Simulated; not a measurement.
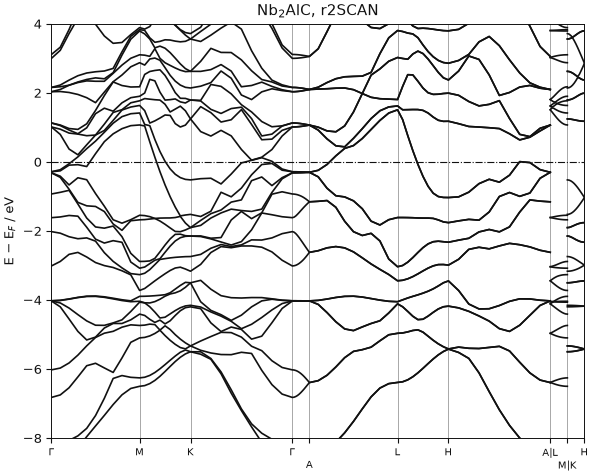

Describe the figure.

Band structure of Nb₂AlC, space group P6_3/mmc (No. 194), 8 atoms in the cell (a = 3.123 Å, c = 13.938 Å (hexagonal axes)). r2SCAN, built-in PAW, no spin polarisation, no spin-orbit coupling, 10×10×2 k mesh, 500 eV cutoff, Fermi-Dirac smearing of 0.05 eV. Energies are counted from the Fermi level.

A metal: bands cross the Fermi level along this path. At L the nearest levels lie 1.61 eV below and 1.51 eV above the Fermi level.

The PAW data sets were made with another functional. The cell is a database's computed one. Bands are joined in order of energy, so crossings between the computed points show as kinks or gaps.

Time and hardware: the r2SCAN band structure behind this (8 atoms in its input) took 32 s (wall time) on 4 threads of AMD EPYC (Zen 3), with a peak memory of 0.93 GiB. The host was shared, so the time is rough. The program was a development build.
